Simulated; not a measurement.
Al$_{3}$VGa$_{12}$N$_{16}$ (cell charge −1, with a compensating background) (cell with a defect)

```cif
data_structure
_symmetry_space_group_name_H-M 'P 1'
_symmetry_Int_Tables_number 1
_cell_length_a 7.5853
_cell_length_b 7.5908
_cell_length_c 8.2351
_cell_angle_alpha 115.584
_cell_angle_beta 115.562
_cell_angle_gamma 93.616
_cell_volume 367.24
loop_
_atom_site_label
_atom_site_type_symbol
_atom_site_fract_x
_atom_site_fract_y
_atom_site_fract_z
_atom_site_occupancy
V1 V 0.28687 0.95607 0.25000 1
Al1 Al 0.54198 0.20956 0.75121 1
Al2 Al 0.79307 0.45871 0.25000 1
Al3 Al 0.04077 0.70835 0.74879 1
Ga1 Ga 0.20866 0.53943 0.25000 1
Ga2 Ga 0.45791 0.79362 0.75067 1
Ga3 Ga 0.70840 0.04462 0.25000 1
Ga4 Ga 0.95724 0.29296 0.74933 1
Ga5 Ga 0.83159 0.66474 0.99718 1
Ga6 Ga 0.08442 0.91756 0.50282 1
Ga7 Ga 0.33707 0.16739 0.99964 1
Ga8 Ga 0.58743 0.41775 0.50036 1
Ga9 Ga 0.91446 0.08225 0.99663 1
Ga10 Ga 0.16784 0.33562 0.50337 1
Ga11 Ga 0.41730 0.58237 0.99973 1
Ga12 Ga 0.66757 0.83265 0.50027 1
N1 N 0.39910 0.72433 0.25000 1
N2 N 0.64202 0.98597 0.74847 1
N3 N 0.89768 0.23709 0.25000 1
N4 N 0.14354 0.48749 0.75153 1
N5 N 0.01283 0.84716 0.98423 1
N6 N 0.27860 0.11293 0.51577 1
N7 N 0.53317 0.35523 0.00123 1
N8 N 0.78195 0.60401 0.49877 1
N9 N 0.10601 0.27058 0.99779 1
N10 N 0.35823 0.52280 0.50221 1
N11 N 0.60587 0.77332 0.00055 1
N12 N 0.85532 0.02277 0.49945 1
N13 N 0.97706 0.64428 0.25000 1
N14 N 0.22517 0.89203 0.75095 1
N15 N 0.48148 0.15008 0.25000 1
N16 N 0.72421 0.39108 0.74905 1
```

Spin-polarised.

Method: DFT PBE, scalar-relativistic, plane waves, PAW.

Question: What will maps of the valence pseudo-density, electron localisation function and spin density show?

Answer: Al–N (1.90 Å): ρ at the midpoint is about 0.68 e/Å³; the ELF peaks at about 0.90 between the atoms.
Ga–N (1.95 Å): ρ at the midpoint is about 0.74 e/Å³; the ELF peaks at about 0.85 in the valence shell of N, 0.7 Å from its nucleus, and is about 0.45 at the midpoint.
V–N (2.00 Å): ρ is about 0.68 e/Å³ halfway; the ELF peaks at about 0.90 in the valence shell of N, 0.7 Å from its nucleus, and is about 0.30 at the midpoint: no shared electron pair shows on this line.
Ga–N (1.97 Å): the density is about 0.71 e/Å³ at the midpoint; the ELF peaks at about 0.85 in the valence shell of N, 0.7 Å from its nucleus, and is about 0.45 at the midpoint.
The largest spin moments sit on V: +1.6 μB in one cell of 32 atoms: a single local moment. The cell of the calculation (32 atoms) carries 2.5 μB of net spin moment.

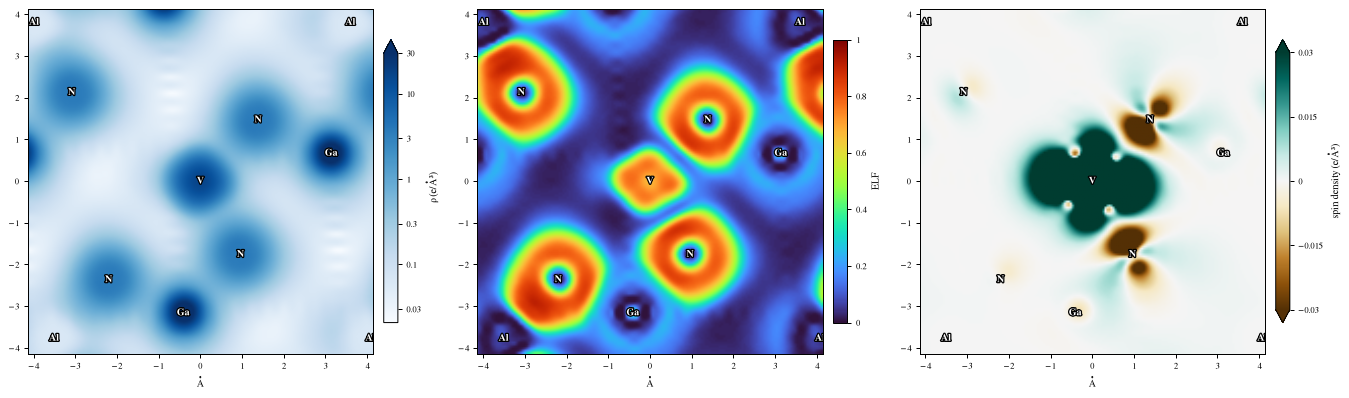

Computed valence pseudo-density, electron localisation function and spin density on the (001) plane of the calculation cell, in this order. 

Core electrons are frozen (PAW), and the valence fields are smoothed inside the atomic spheres.

The PBE relaxation behind this (32 atoms in its input) took 38 s on 4 threads of Arm Neoverse V2, with a peak memory of 1.5 GiB. Command: `dft run input.yaml --threads 4 --pin off --max-ram 10240MiB --backend cpu --events-out ev --progress --plain --runs-dir out`. The host was shared with other jobs. The program was a development build.
